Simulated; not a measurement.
# Run report: InRh, elastic-constant calculation (part 1 of 2)

System: InRh (Pm-3m, 2 atoms in the cell).
Method: DFT, LDA, all-electron LAPW, scalar-relativistic; elastic constants from stresses of strained cells, no spin polarisation.

The structure derives from an entry of the Crystallography Open Database. Figures and captions count atoms from 1; the log counts them from 0 in places.

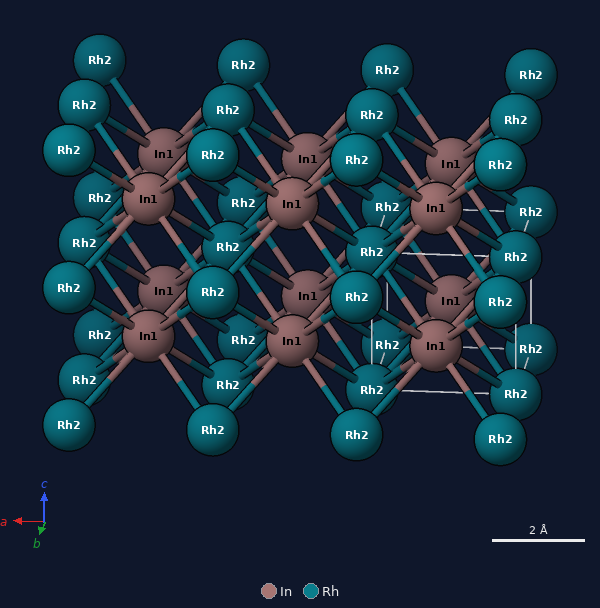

Figure 1. The structure as given in the input (ball-and-stick view of the cell of the calculation, repeated 3 × 2 × 2, seen at an oblique angle; atoms are numbered from 1 in the order of the input). An atom can appear more than once, as a periodic image.

**Results in brief**

```json
{"quantity": "outcome", "value": "converged"}
{"quantity": "space group (tolerance 0.01 Å)", "value": "Pm-3m (221)"}
{"quantity": "electrons in bands (core shells apart)", "value": "48"}
{"quantity": "free energy", "value": "−289969.5533 eV"}
{"quantity": "Fermi energy", "value": "22.301 eV"}
{"quantity": "pressure", "value": "0.10 GPa"}
{"quantity": "largest force (length of the vector)", "value": "under 0.001 eV/Å"}
{"quantity": "hardware", "value": "1 thread of Arm Neoverse N1, 24 GiB of memory available, shared host"}
{"quantity": "wall time", "value": "15 min"}
{"quantity": "peak memory", "value": "1.7 GiB"}
```

**The input**
```yaml
crystal:
  lattice:
    - [3.16078329391, 0.0, 0.0]
    - [0.0, 3.16078329391, 0.0]
    - [0.0, 0.0, 3.16078329391]
  atoms:
    - { symbol: In, position: [0.5, 0.5, 0.5] }
    - { symbol: Rh, position: [0.0, 0.0, 0.0] }
kpoints:
  mp_grid: { grid: [14, 14, 14] }
scf:
  occupations: { method: fermi_dirac, width: 0.1 }
hamiltonian:
  xc: lda
  pseudopotentials: { kind: all_electron, lapw: { basis_error: 0.0005 } }
elastic:
  mode: relaxed_ion
  stencil: two_point
  amplitude: 0.003
```

Launch command:
```bash
dft run input.yaml --threads 1 --pin off --max-ram 2560MiB --backend cpu --events-out ev --progress --plain --runs-dir out
```

**Log**
```
LAPW: plane waves up to 9.017 Å⁻¹, error target 5.0e-4 eV per atom; small_component_spin mean_spin; Rh in spheres of 1.318 Å, 27 of its electrons in bands, Dirac shells []; In in spheres of 1.337 Å, 21 of its electrons in bands, Dirac shells [] (how accurate: hamiltonian.pseudopotentials.lapw.basis_error, Limitations)
Engine: dft, aarch64-unknown-linux-gnu
Pseudopotentials: kind: all_electron
Pseudopotential: In, LAPW, valence charge 21, lapw/all_electron/scalar/gaussian/In, Koelling and Harmon's equation, gaussian nucleus
Pseudopotential: Rh, LAPW, valence charge 27, lapw/all_electron/scalar/gaussian/Rh, Koelling and Harmon's equation, gaussian nucleus
Functional definition: SPW92
  exchange = slater_x
  correlation = pw_c
Crystal: 2 atoms, lattice volume = 31.578 Å³
Basis set: ecut = 309.7856171322754 eV, 389 PW (Γ), exchange–correlation at level 2
Bands: 29, of which v1, the nominal top of the filled ones, is band 24 counted from 1 (23 counted from 0)
Symmetry: 48 space group operations
Space group: Pm-3m (ITA 221), of the structure as read, at distance tolerance 3.2e-5 Å
k-points: 120 of 2744
Non-local potential: In, projectors of the file, none
Non-local potential: Rh, projectors of the file, none
Initial density: superposition of atomic densities (chi_scale 0.1, normalization cell, long waves kept (reshape's long-wave potential 0.00 eV rms))
Initial wavefunctions: plane waves of lowest kinetic energy (no species holds an atomic orbital)
Functional: x = slater, c = lda
iter 1 solved again at ethr=3.04e-4 eV; its pass at ethr=1.00e-1 eV (dr2=1.46e-1 eV) is discarded
SCF iter   1: F=—  HF=-289969.848738 eV  |F-HF|=—  |Δ(HF+E_count)|=         —  Δρ=2.45e-2  dr2=1.46e-1  ethr=3.04e-4  ⟨swp⟩=2.9  Hψ=23425  notcnv=0
preconditioner: auto → Kerker (q_TF=auto, 2.926 Å⁻¹)  [metal: Δε(μ)=0.043 eV  Ē_g=14.605 eV  σ=0.100 eV  W_gap=0.11  n_scr=18 (ndim 8)  ℏωp=31.0 eV  f_vac=0.000  D(μ)=1.00/eV (n_scr^D=6)]
SCF iter   2: F=—  HF=-289969.654805 eV  |F-HF|=—  |Δ(HF+E_count)|=   1.94e-1  Δρ=1.88e-2  dr2=2.18e-1  ethr=3.04e-4  ⟨swp⟩=2.0  Hψ=10498  notcnv=0
SCF iter   3: F=—  HF=-289969.580352 eV  |F-HF|=—  |Δ(HF+E_count)|=   7.45e-2  Δρ=1.13e-2  dr2=5.07e-2  ethr=3.04e-4  ⟨swp⟩=2.0  Hψ=10015  notcnv=0
SCF iter   4: F=—  HF=-289969.563891 eV  |F-HF|=—  |Δ(HF+E_count)|=   1.65e-2  Δρ=7.74e-3  dr2=3.40e-2  ethr=1.06e-4  ⟨swp⟩=2.0  Hψ=9831  notcnv=0
SCF iter   5: F=—  HF=-289969.554048 eV  |F-HF|=—  |Δ(HF+E_count)|=         —  Δρ=3.02e-3  dr2=4.80e-3  ethr=7.09e-5  ⟨swp⟩=2.0  Hψ=9621  notcnv=0  defer=1
the basis was enlarged: its passes take 155.2 KiB over the memory plan, 1 of 1 planned eigensolver slots
iter 6 solved again at ethr=1.76e-7 eV; its pass at ethr=1.00e-5 eV (dr2=8.47e-5 eV) is discarded
SCF iter   6: F=—  HF=-289969.553315 eV  |F-HF|=—  |Δ(HF+E_count)|=   7.33e-4  Δρ=5.29e-4  dr2=8.45e-5  ethr=1.76e-7  ⟨swp⟩=2.0  Hψ=17151  notcnv=0
SCF iter   7: F=—  HF=-289969.553316 eV  |F-HF|=—  |Δ(HF+E_count)|=   5.68e-7  Δρ=2.49e-4  dr2=2.11e-5  ethr=1.76e-7  ⟨swp⟩=2.0  Hψ=10011  notcnv=0
SCF iter   8: F=—  HF=-289969.553311 eV  |F-HF|=—  |Δ(HF+E_count)|=   4.59e-6  Δρ=4.89e-5  dr2=8.94e-7  ethr=4.39e-8  ⟨swp⟩=2.0  Hψ=10011  notcnv=0
SCF iter   9: F=—  HF=-289969.553311 eV  |F-HF|=—  |Δ(HF+E_count)|=   1.15e-7  Δρ=1.24e-5  dr2=5.09e-8  ethr=1.86e-9  ⟨swp⟩=2.0  Hψ=10011  notcnv=0
SCF iter  10: F=—  HF=-289969.553311 eV  |F-HF|=—  |Δ(HF+E_count)|=   9.26e-9  Δρ=4.81e-6  dr2=8.87e-9  ethr=1.06e-10  ⟨swp⟩=2.0  Hψ=10011  notcnv=0
SCF iter  11: F=—  HF=-289969.553311 eV  |F-HF|=—  |Δ(HF+E_count)|=   2.74e-9  Δρ=1.36e-6  dr2=7.61e-10  ethr=1.85e-11  ⟨swp⟩=2.0  Hψ=10011  notcnv=0
SCF iter  12: F=—  HF=-289969.553311 eV  |F-HF|=—  |Δ(HF+E_count)|=    0.00e0  Δρ=4.95e-7  dr2=5.83e-11  ethr=5.11e-12 (applied; sched 1.59e-12)  ⟨swp⟩=2.0  Hψ=10011  notcnv=0
SCF iter  13: F=—  HF=-289969.553311 eV  |F-HF|=—  |Δ(HF+E_count)|=  1.75e-10  Δρ=1.63e-7  dr2=6.57e-12  ethr=5.11e-12 (applied; sched 1.00e-12)  ⟨swp⟩=2.0  Hψ=10011  notcnv=0
SCF iter  14: F=—  HF=-289969.553311 eV  |F-HF|=—  |Δ(HF+E_count)|=  1.16e-10  Δρ=7.53e-8  dr2=9.45e-13  ethr=5.11e-12 (applied; sched 1.00e-12)  ⟨swp⟩=2.0  Hψ=10011  notcnv=0
SCF iter  15: F=—  HF=-289969.553311 eV  |F-HF|=—  |Δ(HF+E_count)|=  3.49e-10  Δρ=2.80e-8  dr2=1.77e-13  ethr=5.11e-12 (applied; sched 1.00e-12)  ⟨swp⟩=2.0  Hψ=10011  notcnv=0
SCF iter  16: F=—  HF=-289969.553311 eV  |F-HF|=—  |Δ(HF+E_count)|=  5.24e-10  Δρ=1.61e-8  dr2=4.74e-14  ethr=5.11e-12 (applied; sched 1.00e-12)  ⟨swp⟩=2.0  Hψ=10011  notcnv=0
SCF iter  17: F=-289969.553311 eV  HF=-289969.553311 eV  |F-HF|=0.00e0  |Δ(HF+E_count)|=  1.16e-10  Δρ=1.16e-8  dr2=8.06e-15  ethr=5.11e-12 (applied; sched 1.00e-12)  ⟨swp⟩=2.0  Hψ=10011  notcnv=0
the search or the solves at the SCF's close seem to have found levels that the self-consistency loop had missed (the run counts 1). By its estimate they hold under 1e-12 electrons; where the run keeps them, the occupations were computed again with them
SCF 1 converged in 17 iterations: F = -289969.553311 eV  dr2 = 8.06e-15
Crystal: 2 atoms, lattice volume = 31.483 Å³
Basis set: ecut = 310.4067414364911 eV, 389 PW (Γ), exchange–correlation at level 2
Symmetry: 16 space group operations
k-points: 288 of 2744
Initial density: handed on by an earlier stage of this run
Initial wavefunctions: plane waves of lowest kinetic energy (no species holds an atomic orbital; no wavefunctions were taken with the density)
iter 1 solved again at ethr=1.03e-8 eV; its pass at ethr=1.00e-1 eV (dr2=4.93e-6 eV) is discarded
SCF iter   1: F=—  HF=-289969.553091 eV  |F-HF|=—  |Δ(HF+E_count)|=         —  Δρ=1.26e-4  dr2=2.75e-6  ethr=1.03e-8  ⟨swp⟩=6.1  Hψ=78217  notcnv=0
preconditioner: auto → Kerker (q_TF=auto, 2.927 Å⁻¹)  [metal: Δε(μ)=0.001 eV  Ē_g=15.063 eV  σ=0.100 eV  W_gap=0.00  n_scr=18 (ndim 8)  ℏωp=31.0 eV  f_vac=0.000  D(μ)=1.04/eV (n_scr^D=6)]
SCF iter   2: F=—  HF=-289969.553088 eV  |F-HF|=—  |Δ(HF+E_count)|=   3.17e-6  Δρ=7.37e-5  dr2=1.58e-6  ethr=5.73e-9  ⟨swp⟩=2.0  Hψ=24047  notcnv=0
SCF iter   3: F=—  HF=-289969.553088 eV  |F-HF|=—  |Δ(HF+E_count)|=   4.87e-7  Δρ=3.40e-5  dr2=5.15e-7  ethr=3.29e-9  ⟨swp⟩=2.0  Hψ=24047  notcnv=0
SCF iter   4: F=—  HF=-289969.553088 eV  |F-HF|=—  |Δ(HF+E_count)|=   1.67e-7  Δρ=2.61e-5  dr2=3.45e-7  ethr=1.07e-9  ⟨swp⟩=2.0  Hψ=24047  notcnv=0
SCF iter   5: F=—  HF=-289969.553088 eV  |F-HF|=—  |Δ(HF+E_count)|=   9.84e-8  Δρ=1.17e-5  dr2=8.09e-8  ethr=7.19e-10  ⟨swp⟩=2.0  Hψ=24047  notcnv=0
iter 6 solved again at ethr=7.48e-12 eV; its pass at ethr=1.69e-10 eV (dr2=3.59e-9 eV) is discarded
SCF iter   6: F=—  HF=-289969.553088 eV  |F-HF|=—  |Δ(HF+E_count)|=   2.87e-8  Δρ=2.28e-6  dr2=3.60e-9  ethr=7.48e-12  ⟨swp⟩=2.0  Hψ=41268  notcnv=0
SCF iter   7: F=—  HF=-289969.553088 eV  |F-HF|=—  |Δ(HF+E_count)|=  8.15e-10  Δρ=1.01e-6  dr2=3.51e-10  ethr=7.48e-12  ⟨swp⟩=2.3  Hψ=24132  notcnv=0
SCF iter   8: F=—  HF=-289969.553088 eV  |F-HF|=—  |Δ(HF+E_count)|=  2.33e-10  Δρ=2.07e-7  dr2=1.41e-11  ethr=5.11e-12 (applied; sched 1.00e-12)  ⟨swp⟩=2.0  Hψ=24047  notcnv=0
SCF iter   9: F=—  HF=-289969.553088 eV  |F-HF|=—  |Δ(HF+E_count)|=  1.75e-10  Δρ=6.31e-8  dr2=1.53e-12  ethr=5.11e-12 (applied; sched 1.00e-12)  ⟨swp⟩=2.0  Hψ=24047  notcnv=0
SCF iter  10: F=—  HF=-289969.553088 eV  |F-HF|=—  |Δ(HF+E_count)|=  2.33e-10  Δρ=1.88e-8  dr2=1.93e-13  ethr=5.11e-12 (applied; sched 1.00e-12)  ⟨swp⟩=2.0  Hψ=24047  notcnv=0
SCF iter  11: F=-289969.553088 eV  HF=-289969.553088 eV  |F-HF|=1.16e-10  |Δ(HF+E_count)|=  1.75e-10  Δρ=5.78e-9  dr2=1.87e-14  ethr=5.11e-12 (applied; sched 1.00e-12)  ⟨swp⟩=2.0  Hψ=24047  notcnv=0
SCF 2 converged in 11 iterations: F = -289969.553088 eV  dr2 = 1.87e-14
Crystal: 2 atoms, lattice volume = 31.673 Å³
Basis set: ecut = 309.1675907069487 eV, 389 PW (Γ), exchange–correlation at level 2
iter 1 solved again at ethr=1.29e-8 eV; its pass at ethr=1.00e-1 eV (dr2=6.18e-6 eV) is discarded
```
